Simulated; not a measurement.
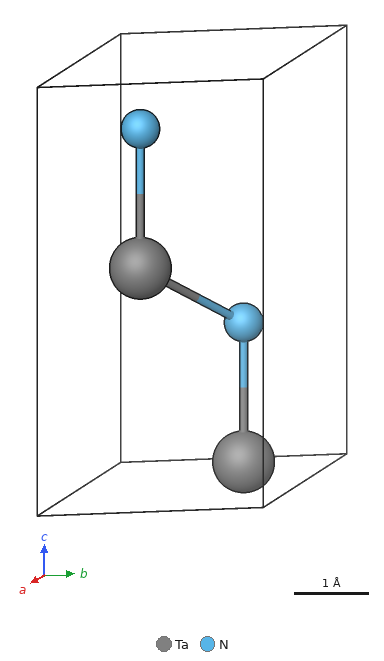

Normal modes of crystalline TaN, space group P6₃mc (No. 186), at the zone centre. A ball-and-stick model of the cell of the calculation, seen slightly off an axis.

Theory: DFT PBEsol, scalar-relativistic, plane waves, PAW.

Input
```yaml
crystal:
  lattice:
    - [3.1236521605, 0.0, 0.0]
    - [-1.5618260803, 2.7051621236, 0.0]
    - [0.0, 0.0, 6.0507132519]
  atoms:
    - { symbol: Ta, position: [0.3333333333, 0.6666666667, 0.0298235137] }
    - { symbol: Ta, position: [0.6666666667, 0.3333333333, 0.5298235137] }
    - { symbol: "N", position: [0.3333333333, 0.6666666667, 0.3551764863] }
    - { symbol: "N", position: [0.6666666667, 0.3333333333, 0.8551764863] }
basis:
  ecutwfc: 420
kpoints:
  mp_grid: { grid: [18, 18, 8] }
hamiltonian:
  xc: pbesol
scf:
  occupations: { method: fermi_dirac, width: 0.15 }
output:
  eigenvalues: true
phonons:
  method: dfpt
  eigenvectors: true
```

Launched with:
```bash
dft run input.yaml --threads 1 --pin off --max-ram 3072MiB --backend cpu --events-out ev --progress --plain --runs-dir out
```

The frequencies depend somewhat on the k-mesh and the smearing.

**Which optical modes does it have, at what frequencies, and is it stable there?**

The calculation's cell holds 4 atoms, so there are 9 optical modes, in 6 levels. The optical modes span 2E₂ + 2B₁ + E₁ + A₁. No level is unstable.

```json
{"level": "1", "symmetry": "E₂", "frequency (cm⁻¹)": "83", "activity": "Raman-active"}
{"level": "2", "symmetry": "B₁", "frequency (cm⁻¹)": "178", "activity": "silent"}
{"level": "3", "symmetry": "E₂", "frequency (cm⁻¹)": "375", "activity": "Raman-active"}
{"level": "4", "symmetry": "E₁", "frequency (cm⁻¹)": "491", "activity": "infrared- and Raman-active"}
{"level": "5", "symmetry": "B₁", "frequency (cm⁻¹)": "588", "activity": "silent"}
{"level": "6", "symmetry": "A₁", "frequency (cm⁻¹)": "661", "activity": "infrared- and Raman-active"}
```

In this calculation the crystal has no gap, so free carriers would screen its infrared response.

The modes drawn as arrows (one member of each degenerate set):

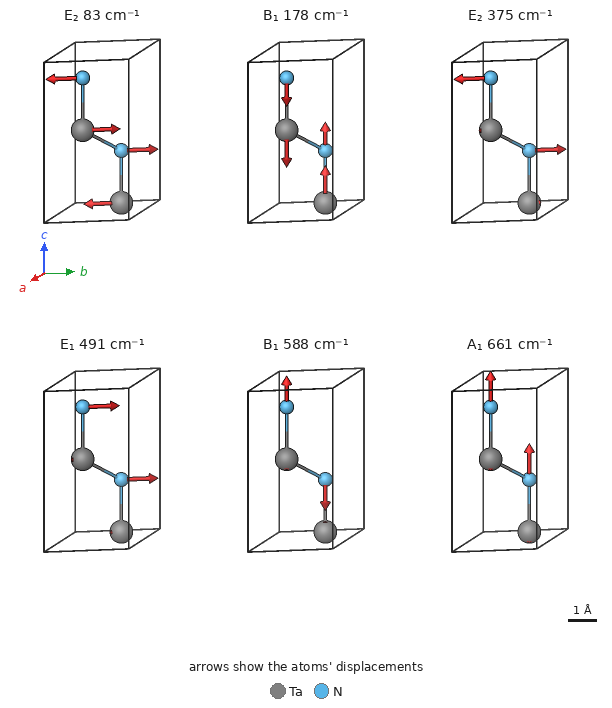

Time and hardware: the PBEsol phonon run behind this took 4.6 min of wall time on one thread of AMD EPYC 9R45 (Zen 5), with a peak memory of 2.2 GiB. The host was shared with other jobs. The program was a development build.
